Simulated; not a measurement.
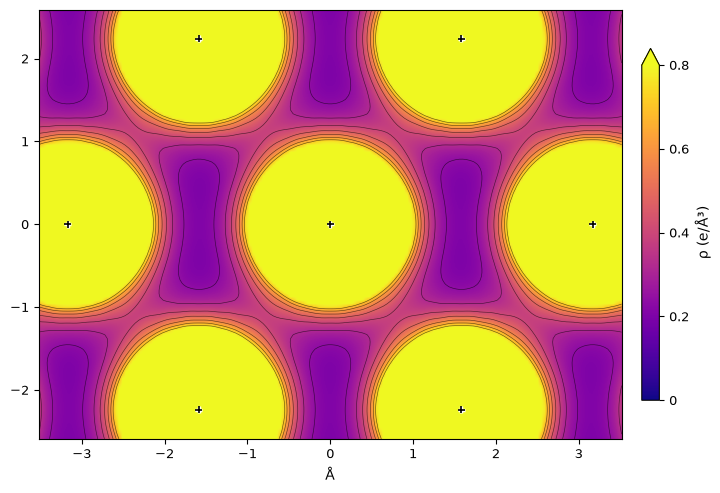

The valence pseudo-density on a plane through atoms (crosses mark nuclei in the plane).

All numbers below come from an electronic-structure code, Kohn-Sham DFT of a periodic cell, PBE, built-in PAW.

Candidates:
A. Pt, a = 3.17 Å, b = 3.17 Å, c = 3.17 Å, α = 90.00°, β = 90.00°, γ = 90.00°. Space group Im-3m; a structure from a database of computed crystals, not necessarily the ambient phase.
B. InAs, a = 4.37 Å, b = 4.37 Å, c = 7.17 Å, α = 90.00°, β = 90.00°, γ = 120.00°. Space group P6₃mc; a structure from a database of computed crystals, not necessarily the ambient phase.

Q: Which system is this?

A: Candidate A: Pt on the (101) plane of the conventional cell, which holds Pt. Pt–Pt (2.74 Å): the density is about 0.39 e/Å³ at the midpoint.

Time and hardware: of two timed runs behind this, the shorter needed 1.4 s of wall time and the longer 34 s, on 1 to 2 threads of Intel Xeon at 2.3 GHz or Intel Xeon at 2.5 GHz (Skylake/Cascade Lake). Shared hosts; development build.
